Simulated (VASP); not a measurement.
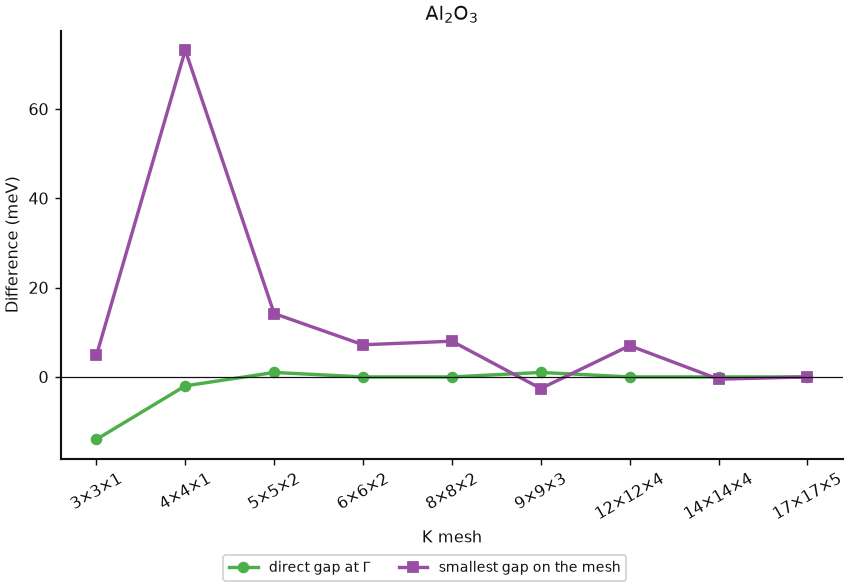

Gaps of Al$_{2}$O$_{3}$, space group P-6m2, 5 atoms in the cell (a = 2.884 Å, c = 9.337 Å (hexagonal axes)) as the k mesh is raised, all else fixed. The plot shows differences from the last run. Method: PBE, VASP PAW PBE potentials, release 64 (Al, O_s), no spin polarisation, no spin-orbit coupling, 400 eV cutoff, Gaussian smearing of 0.02 eV (VASP 6.6.1).

How well are these gaps converged with the k mesh?

The direct gap at Γ starts −14 meV from the last run and stays within 10 meV of it from 4×4×1 on. The smallest gap on the mesh also hangs on how near the points fall to the band edges: over the last three meshes it lies between 4.747 and 4.754 eV.

```
 k mesh  direct gap at Γ (eV)  smallest gap on the mesh (eV)
  3×3×1                 4.978                          4.752
  4×4×1                 4.990                          4.821
  5×5×2                 4.993                          4.761
  6×6×2                 4.992                          4.755
  8×8×2                 4.992                          4.755
  9×9×3                 4.993                          4.745
12×12×4                 4.992                          4.754
14×14×4                 4.992                          4.747
17×17×5                 4.992                          4.747
```

LDA, GGA and most meta-GGA functionals understate gaps. The usual form of Al2O3 is corundum.

Run times: 9 timed runs behind this (PBE single point; inputs of 5 atoms) took 9.2 s to 2.1 min of wall time each (median 29 s), on one MPI rank of AMD EPYC 7R13 (Zen 3). Launch command: `mpirun -np 1 vasp_std > vasp.out`. The hosts were shared, so the times are rough.
